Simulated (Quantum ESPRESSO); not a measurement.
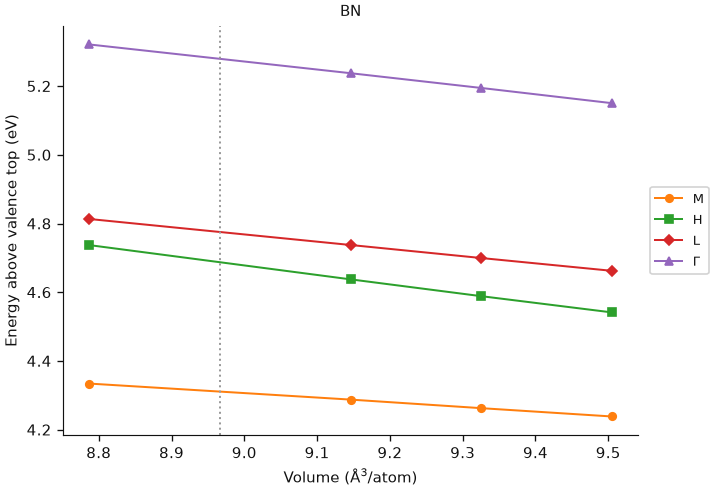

Lowest conduction level at each named k point, counted from the valence-band top at H. One run is left out (dotted line).

System: layered hexagonal BN, space group P6_3/mmc (No. 194), 4 atoms in the cell. The cell is scaled at fixed shape and fractional positions. At 9.15 Å³/atom, a = 2.515 Å, c = 6.680 Å (hexagonal axes). Level of theory: PBE, SSSP 1.3 efficiency PBE, no spin polarisation, no spin-orbit coupling, 12×12×4 k mesh, 816 eV cutoff; code Quantum ESPRESSO.

| volume | M (eV) | H (eV) | L (eV) | Γ (eV) |
| --- | --- | --- | --- | --- |
| 8.79 Å³/atom | 4.33 | 4.74 | 4.81 | 5.32 |
| 9.15 Å³/atom | 4.29 | 4.64 | 4.74 | 5.24 |
| 9.33 Å³/atom | 4.26 | 4.59 | 4.70 | 5.19 |
| 9.50 Å³/atom | 4.24 | 4.54 | 4.66 | 5.15 |

Question: What does the missing run, at 8.97 Å³/atom, give?

Answer: Fits through the other points against the logarithm of the volume give 4.31 eV at M, 4.69 eV at H, 4.77 eV at L and 5.28 eV at Γ (straight lines). The run itself gives 4.31, 4.69, 4.78 and 5.28 eV, within 0.01 eV of the estimates.

Question: Which of these conduction levels is lowest, and does that change?

Answer: The lowest is the one at M, over the whole range, so among these points the gap stays indirect.

LDA, GGA and most meta-GGA functionals understate gaps. This functional lacks dispersion, which binds the layers, so the pressure across them comes out too large.

Run times: 5 timed runs behind this (PBE single point; inputs of 4 atoms) took 24 to 26 s of wall time each (median 24 s), on one thread of Arm Neoverse V1. Launch command: `OMP_NUM_THREADS=1 pw.x -in pw.in > pw.out`. The hosts were shared with other jobs. The version of Quantum ESPRESSO was 7.5.
